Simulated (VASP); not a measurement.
System: antifluorite-type Be2C, space group Fm-3m, 3 atoms in the primitive cell.

```
Be C
1.0
     0.00000    2.16424    2.16424
     2.16424    0.00000    2.16424
     2.16424    2.16424    0.00000
Be C
2 1
Direct
  0.25000 0.25000 0.25000
  0.75000 0.75000 0.75000
  0.00000 0.00000 0.00000
```

Level of theory: PBE, VASP PAW PBE potentials, release 64 (Be, C), no spin polarisation, no spin-orbit coupling, 12×12×12 k mesh in the self-consistent step, 520 eV cutoff, Gaussian smearing of 0.02 eV; code VASP 6.6.1.

What does the calculation give for the electronic structure?

There is a gap; over the k points computed it is 1.16 eV. By projected weight, the top eV of the valence band is C (76 %) and Be (24 %). The tallest peak in the window is at 5.0 eV.

The density of states was taken on a 18×18×18 mesh with the tetrahedron method. LDA, GGA and most meta-GGA functionals understate gaps. The cell was derived from a database entry in an earlier step, so it needn't be the measured one.

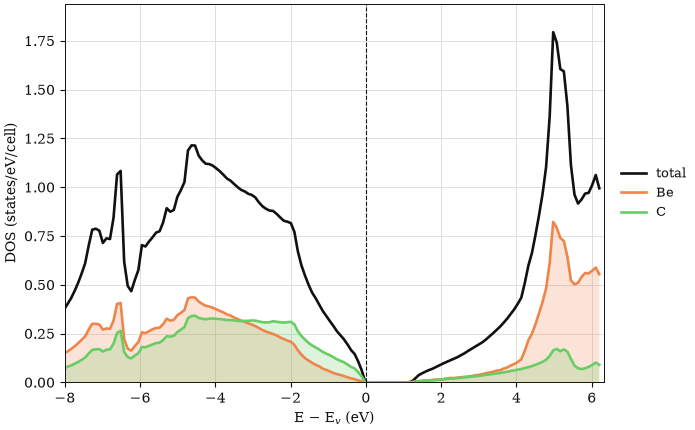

Density of states. Energies are counted from the top of the valence band. The partial curves are projected inside the PAW spheres; the rest of the total lies in parts that aren't drawn and between the spheres.

Run time: the VASP run behind this (3 atoms in its input) took 14 s (wall time) on one MPI rank of AMD EPYC 9R45 (Zen 5). Command: `mpirun -np 1 vasp_std > vasp.out`. The host was shared with other jobs.
